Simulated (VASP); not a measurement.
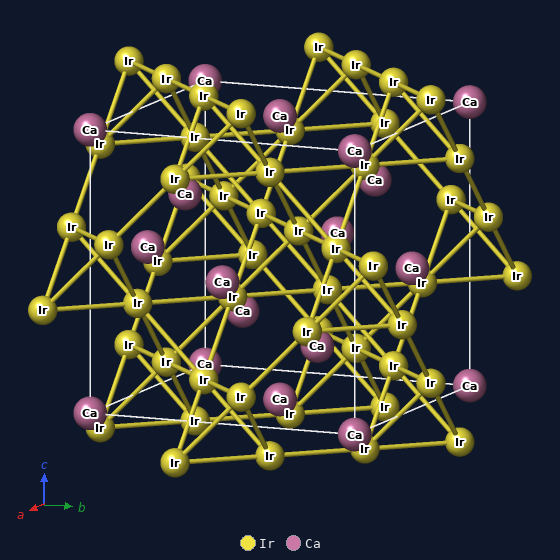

The compound is CaIr₂ (space group Fd-3m, No. 227), taken as a cell listed in the Materials Project, as set up for an electronic-structure calculation.

Bonds are taken as Ir–Ir below 3 Å; Ca is left out of the net, as the electropositive filling of the structure. The graph is simplified in the usual way: terminal and isolated atoms are pruned, two-connected atoms become edges.

Q: What kind of net remains, and which atoms are its nodes?

A: A uninodal 6-connected, three-periodic net: Ir is a 6-connected node.

Q: Name the underlying net.

A: It is the crs net, known from the B net of the cubic Laves phase and of pyrochlore.

Q: Is the net interpenetrated?

A: It is a single net, without interpenetration.

Q: How many nodes does the smallest cycle have?

A: Three.

Timing: the PBE single point behind this (6 atoms in its input) took 74 s (wall time) on one MPI rank of Intel Xeon 6975P-C (Granite Rapids). Command: `mpirun -np 1 vasp_std > vasp.out`. The host was shared, so the time is rough.
